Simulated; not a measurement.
Cell and atoms:

```
Ce Zn
1.0
     5.33291    0.00000    0.00000
    -2.66646    4.61844    0.00000
     0.00000    0.00000    6.14726
Ce Zn
3 3
Direct
  0.00000 0.00000 0.00000
  0.66667 0.33333 0.33333
  0.33333 0.66667 0.66667
  0.00000 0.00000 0.50000
  0.66667 0.33333 0.83333
  0.33333 0.66667 0.16667
```

Q: Summarise the structure in words.

A: The material is CeZn. The structure has R-3m (No. 166) symmetry and a rhombohedral (trigonal R) lattice. Atoms per cell: 6 (3 Ce, 3 Zn). Ce is linked to eight Zn in a cubic arrangement at 3.07 to 3.24 Å. About every Zn there are eight Ce in a cubic arrangement at 3.07 to 3.24 Å. The bonds build a three-dimensional framework.

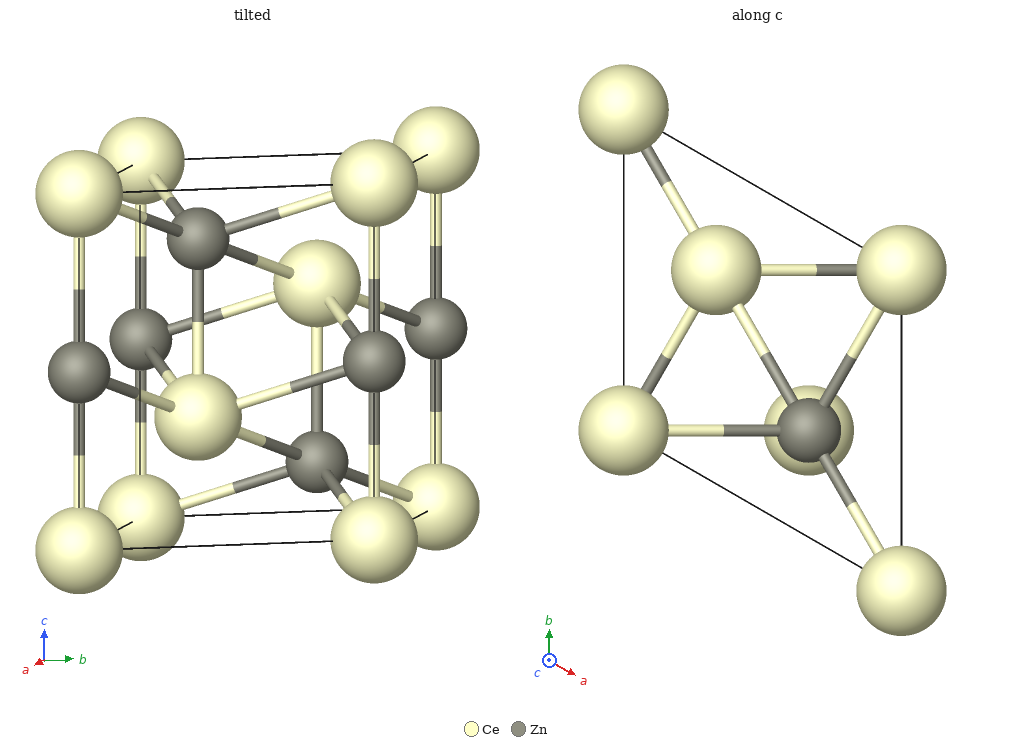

Structure drawing (ball-and-stick), viewed slightly off an axis and along the c axis. The parallelepiped is the conventional unit cell. Colours: cerium light yellow, zinc grey.

Source of the structure: a structure as deposited in the Crystallography Open Database. The cell was then strained or its atoms displaced on purpose. It went into a calculation with the program.

The run behind this (2 atoms in its input) took 22 s of wall time on one thread (processor not recorded). Command: `dft run input.yaml --threads 1 --pin off --max-ram 3072MiB --backend cpu --events-out ev --progress --plain --runs-dir out`. The program was a development build.
